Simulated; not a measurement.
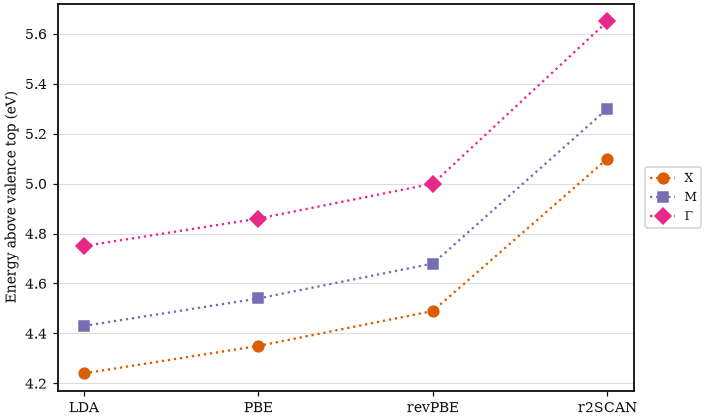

Lowest conduction level at each named k point, counted from the valence-band top at Γ, by several methods on one cell of MgO₂, space group Pa-3 (No. 205), 12 atoms in the cell, volume scaled by a factor 0.94; cubic a = 4.730 Å. All runs are without spin-orbit coupling and carry no moments. The cell is at 17 GPa in PBE. The smallest gap lies off these points.

Q: Does r2SCAN shift these levels rigidly from PBE?

A: The shifts are +0.75 eV at X, +0.76 eV at M and +0.79 eV at Γ, and at points that aren't plotted +0.77 eV (R): over the named points that both runs hold, a spread of 0.04 eV on a mean of 0.77 eV, so one shift describes them well.

Q: How do the methods rank at X?

A: From low to high: LDA 4.24, PBE 4.35, revPBE 4.49, r2SCAN 5.10 eV.

Q: Do the methods agree on which of these conduction levels is lowest?

A: Yes: all put it at X.

```csv
method,program,X (eV),M (eV),Γ (eV)
LDA,unnamed code,4.24,4.43,4.75
PBE,unnamed code,4.35,4.54,4.86
revPBE,unnamed code,4.49,4.68,5.00
r2SCAN,unnamed code,5.10,5.30,5.65
```

Settings. LDA: built-in PAW, 6×6×6 k mesh, 420 eV cutoff, Fermi-Dirac smearing of 0.05 eV. PBE: PseudoDojo standard (PBE files), 6×6×6 k mesh, 1143 eV cutoff, Fermi-Dirac smearing of 0.05 eV. revPBE: revPBE with D3(BJ) dispersion, built-in PAW, 6×6×6 k mesh, 420 eV cutoff, Fermi-Dirac smearing of 0.05 eV. r2SCAN: built-in PAW, 6×6×6 k mesh, 500 eV cutoff, Fermi-Dirac smearing of 0.05 eV.

These are four of the 10 methods that were run on this cell. LDA, GGA and most meta-GGA functionals understate gaps. The cell is a database's computed one. LDA, revPBE and r2SCAN: the PAW data sets were made with another functional. Over all k points computed the smallest gap is 4.17 eV in LDA, 4.29 eV in PBE, 4.43 eV in revPBE and 5.03 eV in r2SCAN, from the valence top at Γ to the conduction bottom at a point off the named ones.

Wall times with 12 atoms in the input: LDA single point, 2.6 s; r2SCAN single point, 2.6 s; revPBE+D3(BJ) single point, 5.5 s; PBE single point, 15 s. They ran on 2 threads of various AMD EPYC, Arm Neoverse and Intel Xeon processors. Launch command: `dft run input.yaml --threads 2 --pin off --max-ram 5120MiB --backend cpu --events-out ev --progress --plain --runs-dir out`. This isn't a like-for-like benchmark. The hosts were shared, so the times are rough. The program was a development build.
